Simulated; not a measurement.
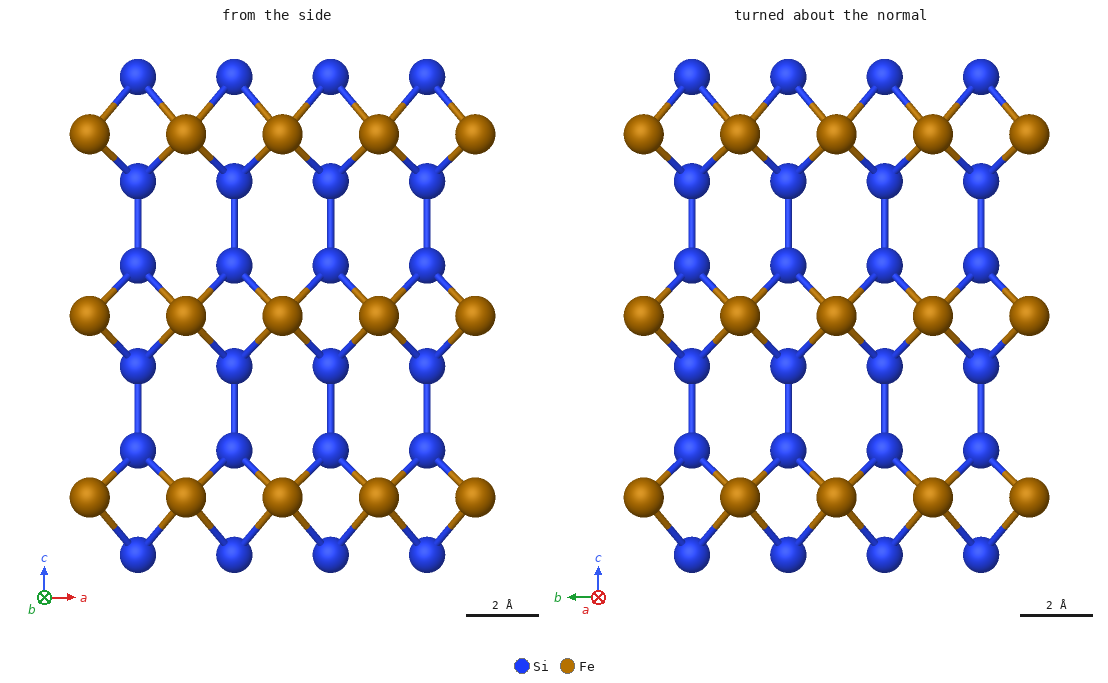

A ball-and-stick picture of a periodic slab, seen from the side and turned about the normal. The surface normal points up in side views; the vacuum is left out. 4×4 cells are drawn in the plane, with atoms at the edges repeated.

The cell holds 3 Fe, 6 Si. The slab was cut from bulk FeSi2 (P4/mmm).

**How is each face terminated?**

The top face ends in Si, the bottom face in Si. The two faces are alike.

**How thick is it?**

About 13 Å from the lowest to the highest atom.

**State the number of planes and their content from above.**

Nine planes: Si / Fe / Si / Si / Fe / Si / Si / Fe / Si.

**Along which plane was the crystal cut?**

(0 0 1).

Level of theory and settings: DFT PBE, scalar-relativistic, plane waves, PAW, wavefunction cutoff 420 eV, a 13×13×1 k-point grid, Gaussian smearing of 0.1 eV, no spin polarisation (a spin-restricted run, not always the ground state).

**What is the work function on either side?**

5.47 eV on both faces.

The structure comes from a structure as deposited in the Crystallography Open Database, from which, or from its relaxed cell, a slab was cut. The atoms were relaxed in a fixed cell with DFT PBE, scalar-relativistic, plane waves, PAW.

The PBE relaxation behind this (9 atoms in its input) took 2.5 min of wall time on one thread (processor not recorded). The program was a development build.
